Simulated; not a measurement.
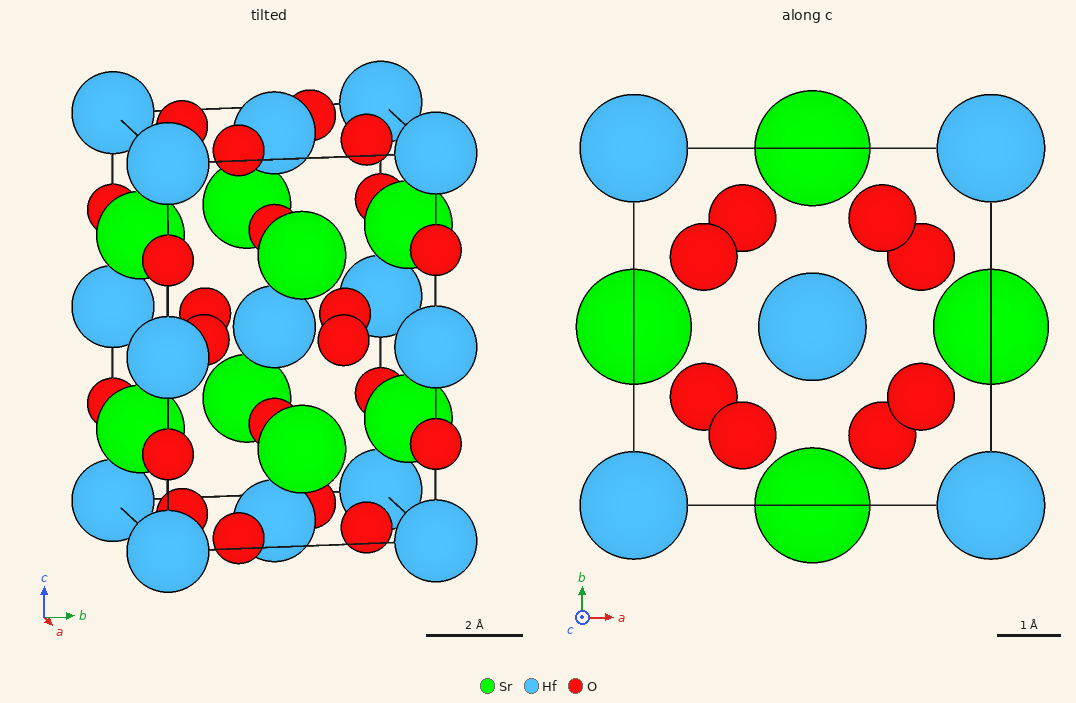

We look at a spheres-only model of the crystal slightly off an axis and along the c axis. The conventional unit cell is outlined; an atom on or near a face, edge or corner is repeated at each equivalent position.

SrHfO₃, space group I4/mcm (No. 140), a = 5.743 Å, b = 5.743 Å, c = 8.294 Å, α = 90.00°, β = 90.00°, γ = 90.00°. The model was built from a structure listed in the Materials Project. Earlier steps of the study may have refined or changed the cell and positions. It went into a calculation with the program.

This one geometry was computed with an electronic-structure code (DFT, plane waves, PAW) at six levels of theory: PBE, r2SCAN0, HSE06, PBE with spin-orbit coupling, PBE0 and LDA. It was relaxed beforehand with r2SCAN.

**Which level gives the highest pressure at this volume, and what does that say about its equilibrium volume?**

Highest: PBE (3.9 GPa) and PBE with spin-orbit coupling (3.7 GPa), which points to the largest equilibrium volume. Lowest, with the smallest volume: LDA (-6.6 GPa). Levels within 0.5 GPa of each other can't be told apart.

**How does the band gap change with the level of theory?**

LDA: a gap of 4.00 eV, indirect, though the smallest direct gap is only 9 meV larger; PBE with spin-orbit coupling: a gap of 4.04 eV, direct; PBE: a gap of 4.17 eV, indirect; HSE06: a gap of 5.72 eV, indirect; PBE0: a gap of 6.48 eV, indirect; r2SCAN0: a gap of 6.87 eV, indirect.

**Collect the results in a table.**

| level | cutoff (eV) | k-mesh of the run's cell | gap (eV) | pressure (GPa) |
| --- | --- | --- | --- | --- |
| PBE | 420 | 6×6×6 | 4.17 | 3.9 |
| r2SCAN0 | 500 | 4×4×4 | 6.87 | -2.1 |
| HSE06 | 420 | 4×4×4 | 5.72 | 0.1 |
| PBE with spin-orbit coupling | 420 | 6×6×6 | 4.04 | 3.7 |
| PBE0 | 420 | 4×4×4 | 6.48 | 0.1 |
| LDA | 420 | 6×6×6 | 4.00 | -6.6 |

Gaps are taken on the k-mesh, the band path or extra points of each run.

Time and hardware: 6 timed runs behind this (inputs of 10 atoms) took 6.9 s to 4 min of wall time each (median 1.8 min), on 4 threads of Arm Neoverse V2. Among them: LDA single point, 6.9 s; PBE band structure, 11 s; HSE06 single point, 2.6 min; PBE0 single point, 2.6 min; r2SCAN0 single point, 4 min. Launch command: `dft run input.yaml --threads 4 --pin off --max-ram 7372MiB --backend cpu --events-out ev --progress --plain --runs-dir out`. The times give a sense of scale, and aren't a controlled comparison. The hosts were shared with other jobs. The program was a development build.
